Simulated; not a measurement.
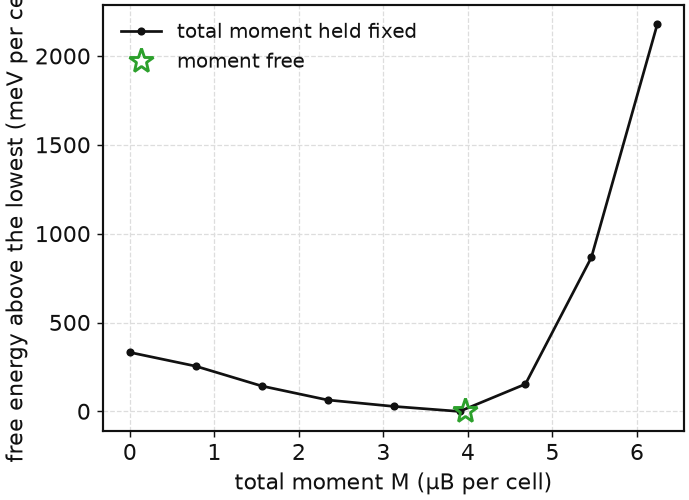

Fixed-spin-moment scan.
- system: MnNi (P4/mmm, 2 atoms in the cell)
- method: DFT, PBEsol, PAW, plane waves, scalar-relativistic; cutoff 420 eV, 10×10×7 k-mesh, Gaussian smearing of 0.1 eV, collinear spins

> Which total moment is preferred in this cell?

Among the held moments the energy is lowest at M = 3.9 μB. The best free run ends at M = 4.0 μB, at or below every held value. Antiparallel orders weren't tried, and these are the states found from these starts; lower ones may exist.

> How far does the point at M = 0 lie above the minimum?

About 330 meV per cell. That run is non-magnetic, so this is the energy of forming the moments, not the difference to an antiparallel order, which the scan doesn't reach.

Run times: 11 timed runs behind this (inputs of 2 atoms) took 1.8 to 7.1 s of wall time each (median 3.5 s), on 2 threads (processor not recorded). The program was a development build.
